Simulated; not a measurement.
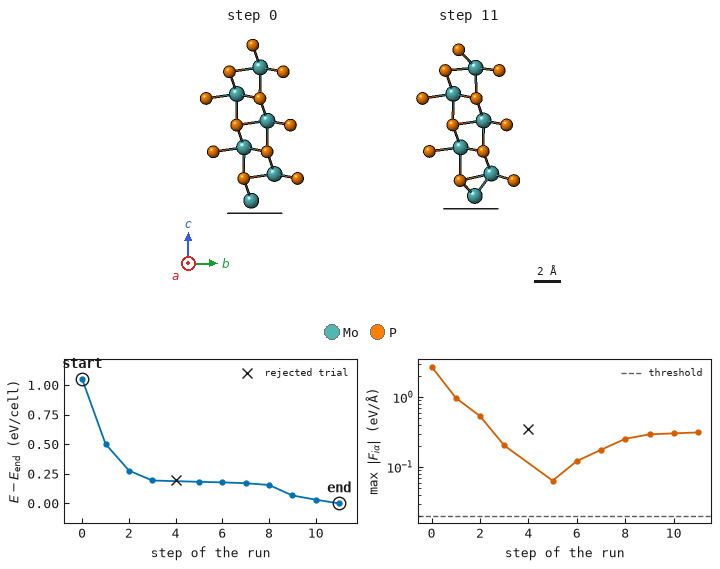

First and last geometry of a relaxation of a slab of composition MoP (cut from the P-6m2 phase), with the history of the run. A ball-and-stick model of the 2 × 1 repeat of the cell, outlined in the plane, without the vacuum, seen along the a axis.

Case: (1 0 1) slab, atoms relaxed. The slab is the (1 0 1) face of MoP.

Level of theory: DFT PBEsol, scalar-relativistic, plane waves, PAW.

Input file:
```yaml
crystal:
  lattice:
    - [3.2062346801, 0.0, 0.0]
    - [-1.60311734, 4.2172371563, 0.0]
    - [0.0, 0.0, 27.1910220264]
  atoms:
    - { symbol: Mo, position: [0.7167533577, 0.4335067155, 0.2758263368] }
    - { symbol: P, position: [0.1473811559, 0.2947623117, 0.3398759549] }
    - { symbol: Mo, position: [0.4335067155, 0.867013431, 0.3526858785] }
    - { symbol: P, position: [0.8641345136, 0.7282690272, 0.4167354965] }
    - { symbol: Mo, position: [0.1502600732, 0.3005201464, 0.4295454201] }
    - { symbol: P, position: [0.5808878713, 0.1617757427, 0.4935950382] }
    - { symbol: Mo, position: [0.867013431, 0.7340268619, 0.5064049618] }
    - { symbol: P, position: [0.2976412291, 0.5952824581, 0.5704545799] }
    - { symbol: Mo, position: [0.5837667887, 0.1675335774, 0.5832645035] }
    - { symbol: P, position: [0.0143945868, 0.0287891736, 0.6473141215] }
    - { symbol: Mo, position: [0.3005201464, 0.6010402929, 0.6601240451] }
    - { symbol: P, position: [0.7311479445, 0.4622958891, 0.7241736632] }
basis:
  ecutwfc: 420
kpoints:
  mp_grid: { grid: [12, 8, 1] }
hamiltonian:
  xc: pbesol
scf:
  occupations: { method: gaussian, width: 0.1 }
output:
  forces: true
  eigenvalues: true
  write_density: true
  write_potential: true
  elf: true
  volumetric_format: npy
relax:
  adjacent_minimum: "off"
  f_tol: 0.02
  max_steps: 60
efield:
  axis: 3
  dipole_correction: true
  ramp_width: 0.04
```

Run as
```bash
dft run input.yaml --threads 1 --pin off --max-ram 2560MiB --backend cpu --events-out ev --progress --plain --runs-dir out
```

Question: What do the curves and the structures tell?

Answer: The run was cut off at its time limit before it had confirmed the relaxation, so the last structure need not be the relaxed one. The atom that moves furthest relative to the layer's centre is P12 (0.87 Å at 65° to the normal (−c side)). By element the largest moves are P 0.87 Å, Mo 0.70 Å. The cell doesn't change. Among the contacts that change: P10–P12 3.206 → 2.507 Å, Mo1–Mo3 3.206 → 2.705 Å, P2–Mo5 2.438 → 2.607 Å, Mo1–P2 2.438 → 2.316 Å. Among the angles between lasting bonds that change: Mo1–P2–Mo3 135.4° → 158.5°, P10–Mo11–P12 82.2° → 61.7°, Mo1–P2–Mo5 135.4° → 120.8°. After 10 accepted moves (11 points after the start) the energy has fallen by 1.051 eV per cell of the calculation. The largest force component goes from 2.7 to 0.31 eV/Å. The line search rejected the trial step at point 4 of the run, counted from 0.

```
step  E − E(0), meV/atom  largest force component, eV/Å      note
   0                0.00                         2.7311          
   1              -45.67                         0.9755          
   2              -64.40                         0.5348          
   3              -71.42                         0.2036          
   4              -71.25                         0.3480  rejected
   5              -72.36                         0.0638          
   6              -72.75                         0.1219          
   7              -73.35                         0.1765          
   8              -74.59                         0.2533          
   9              -81.99                         0.2934          
  10              -84.93                         0.3030          
  11              -87.58                         0.3127
```

Time and hardware: the PBEsol relaxation behind this (12 atoms in its input) was stopped at its time limit after 32 min of wall time on one thread of Intel Xeon Platinum 8259CL (Skylake/Cascade Lake), with a peak memory of 1.3 GiB. The host was shared, so the time is rough. The program was a development build.
